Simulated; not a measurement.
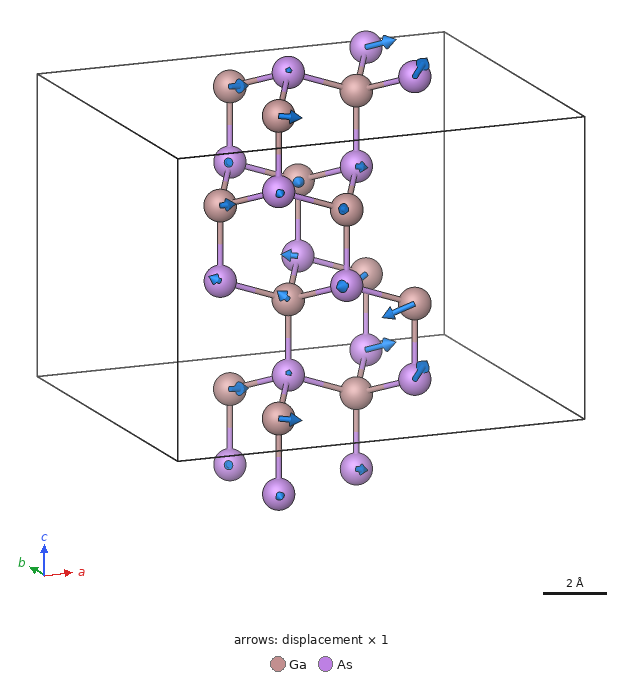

This is a relaxation of a wire of composition GaAs. The starting structure is drawn; blue arrows show the displacements (the part carried along by the change of the cell is left out), at their true length.

Style: ball-and-stick. Shown: the cell of the calculation, with the vacuum cut short, slightly off an axis.

Case: wire along [1 1 1], 18 atoms a period.

The calculation used DFT PBE, scalar-relativistic, plane waves, PAW. (plane-wave cutoff 420 eV; k-point mesh 1 × 1 × 6; occupations gaussian; smearing width 0.05 eV; collinear spin; cell relaxed at fixed a, b, alpha, beta, gamma; force threshold 0.02 eV/Å; at most 45 steps)

What happened in the run?

Answer. After 16 accepted moves (19 points after the start) the energy has fallen by 5.440 eV per cell of the calculation. Largest force component: 0.93 eV/Å at the start, 0.012 eV/Å at the end. The line search rejected the trial steps at points 11, 14 of the run, counted from 0. At 1 point the geometry stayed and the basis and grid were re-selected for the new cell (energy shift of 3.7 meV per cell of the calculation at most each time). The largest moves relative to the centre of the atoms, 1.16 Å, are those of Ga atoms. Largest moves by element: Ga 1.16 Å, As 1.13 Å. Along the periodic axis the drawn cell goes c 9.951 → 9.496 Å (−4.6 %). Some distances before and after: As–As 4.063 → 2.530 Å, As–Ga 2.488 → 2.343 Å, As–Ga 2.488 → 2.602 Å, As–Ga 2.488 → 2.378 Å. Bond angles that change, for instance: As–Ga–As 109.5° → 171.0°, As–Ga–As 109.5° → 59.2°, As–Ga–As 109.5° → 137.9°. The program noted that the starting moments weren't kept. The run may lie on a higher electronic state than the lowest, so the end point isn't shown to be the ground-state structure.

The PBE cell relaxation behind this (18 atoms in its input) took 16 min of wall time on 4 threads of AMD EPYC 9R45 (Zen 5), with a peak memory of 6.4 GiB. Command: `dft run input.yaml --threads 4 --pin off --max-ram 11264MiB --backend cpu --events-out ev --progress --plain --runs-dir out`. The host was shared, so the time is rough. The program was a development build.
